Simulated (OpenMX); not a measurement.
# Ca: 7 runs along one coordinate

System: Ca (Im-3m, 1 atom in the cell).
Method: Kohn-Sham DFT of a periodic cell, PBE, OpenMX 2013 PBE set, no spin polarisation (OpenMX 3.8.5).

The 7 runs differ only in the geometry, by an even scaling of the cell at fixed fractional positions. The structure derives from an entry of the Crystallography Open Database.

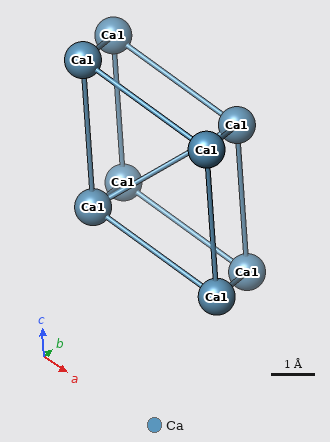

Figure 1. The structure of run 4 (ball-and-stick view of the cell of the calculation, seen slightly off an axis; atoms are numbered from 1 in the order of the input).

**Input of run 4**
```
System.CurrrentDirectory             ./
System.Name                          Ca
DATA.PATH                            ./DFT_DATA13
level.of.stdout                      1
level.of.fileout                     0
Species.Number                       1
<Definition.of.Atomic.Species
  Ca  Ca9.0-s3p2d1           Ca_PBE13
Definition.of.Atomic.Species>

Atoms.Number                         1
Atoms.SpeciesAndCoordinates.Unit     FRAC
<Atoms.SpeciesAndCoordinates
    1  Ca    0.0000000000    0.0000000000    0.0000000000   5.000  5.000
Atoms.SpeciesAndCoordinates>

Atoms.UnitVectors.Unit               Ang
<Atoms.UnitVectors
    -2.2400000000    2.2400000000    2.2400000000
     2.2400000000   -2.2400000000    2.2400000000
     2.2400000000    2.2400000000   -2.2400000000
Atoms.UnitVectors>

scf.XcType                           GGA-PBE
scf.SpinPolarization                 off
scf.ElectronicTemperature            580.226
scf.energycutoff                     260.0
scf.maxIter                          100
scf.EigenvalueSolver                 band
scf.Kgrid                            9 9 9
scf.Mixing.Type                      rmm-diisk
scf.Init.Mixing.Weight               0.05
scf.Min.Mixing.Weight                0.001
scf.Max.Mixing.Weight                0.3
scf.Mixing.History                   25
scf.Mixing.StartPulay                8
scf.criterion                        1.0e-8
scf.stress.tensor                    on
MD.Type                              nomd
```

Command:
```bash
openmx Ca.dat -nt 1 > Ca.std
```

Run 5 has the same physical settings and fractional positions; its lattice vectors (Å) are:
```
  -2.254835    2.254835    2.254835
   2.254835   -2.254835    2.254835
   2.254835    2.254835   -2.254835
```

**Results, with one run withheld**

```tsv
run	volume per atom (Å³)	free energy per atom, from the lowest run given (meV)
1	42.260	1.06
2	43.159	0.00
3	44.059	0.95
4	44.958	3.74
5	45.857	?
6	46.756	14.44
7	47.655	22.15
```

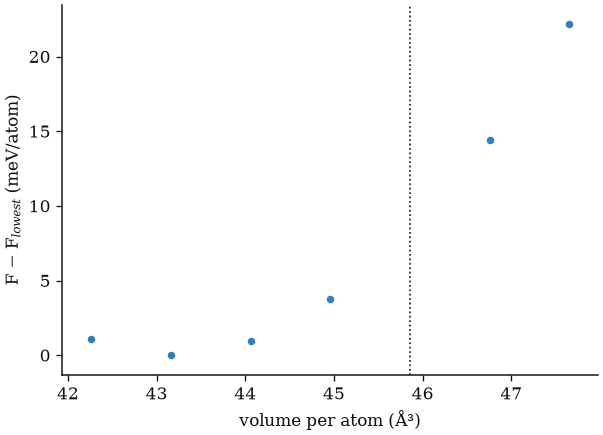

Figure 2. Free energy per atom of the runs given; the dotted line marks run 5.

Fit the runs given and predict run 5.

A cubic polynomial in V^(−2/3) (the Birch–Murnaghan form), fitted to the 6 runs given, misses them by at most 0.01 meV per atom. With x = V^(−2/3) − 0.07935 Å⁻², it reads F = 2.8892 − 3061.7 x + 8.3188e+05 x² − 9.6167e+06 x³ (meV per atom). At run 5 it gives 8.27 meV per atom, and the run itself gives 8.31. The fit has its minimum at 43.176 Å³ per atom, where V d²F/dV² gives 16.9 GPa: the bulk modulus at this level, since symmetry fixes the shape and the positions.

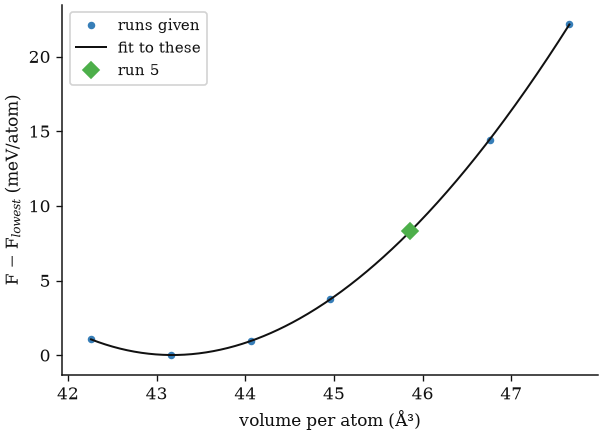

Figure 3. The fit and the withheld run.

**Some lines of the output (run 5)**
```
[...]
  Cell_Volume =    309.457295286630 (Bohr^3)
        Total energy (Hartree) at MD = 1
   kloop=0
   kloop=1
   kloop=364
```

Notes: With a small basis of atomic orbitals these values can differ much from converged plane-wave results.

Run times: 7 timed runs behind this (PBE single point) took 18 to 20 s of wall time each (median 19 s), on one thread of Arm Neoverse V1. The hosts were shared, so the times are rough.
